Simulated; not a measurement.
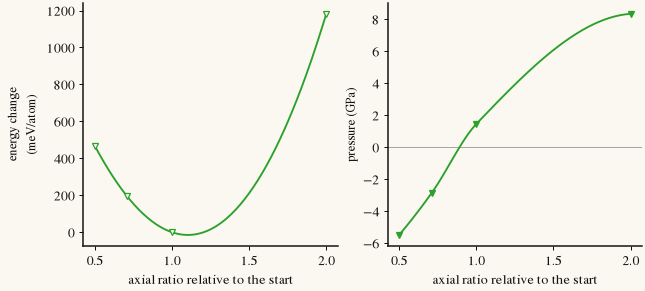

Plotted: energy change and pressure against relative axial ratio for CuO, space group Fm-3m (No. 225).

The given structure:
```
CELL_PARAMETERS angstrom
0.00000 2.11656 2.11656
2.11656 0.00000 2.11656
2.11656 2.11656 0.00000
ATOMIC_POSITIONS crystal
Cu 0.00000 0.00000 0.00000
O 0.50000 0.50000 0.50000
```

Calculation: deformation of a crystal at fixed volume, lengths along the axis scaled against those across it, fractional coordinates fixed, by plane-wave density functional theory with PAW datasets, free energies less that of the undisturbed cell, pressure positive in compression; scalar-relativistic. Level: PBE, no spin polarisation.

- wave cutoff: 420 eV
- k mesh: 22×22×22
- occupations: Gaussian
- smearing width: 0.15 eV
- k shift: (0, 0, 0) (mesh steps)
- start: as given
- path: trigonal
- axis direction: (0.5774, 0.5774, 0.5774) (Cartesian unit vector)

**Where is the energy change lowest, and are there other minima?**

The lowest computed point is at relative axial ratio 1.00 (0 meV/atom), and no other minimum shows among the points.

**Read off the course of the pressure.**

It rises from −5.5 GPa at relative axial ratio 0.50 to 8.3 GPa at 2.00, and changes sign near 0.9.

Caveats: no spin polarisation, a magnetic state may lie lower; reference crystal is not relaxed.

The computed values:

```
axial ratio relative to the start  energy change (meV/atom)  pressure (GPa)
                             0.50                       467            -5.5
                             0.71                       194            -2.9
                             1.00                         0             1.5
                             2.00                      1182             8.3
```

Time and hardware: 4 of the runs behind this (PBE single point; inputs of 2 atoms) took 5.9 to 20 s of wall time each, on one thread (processor not recorded). The program was a development build.
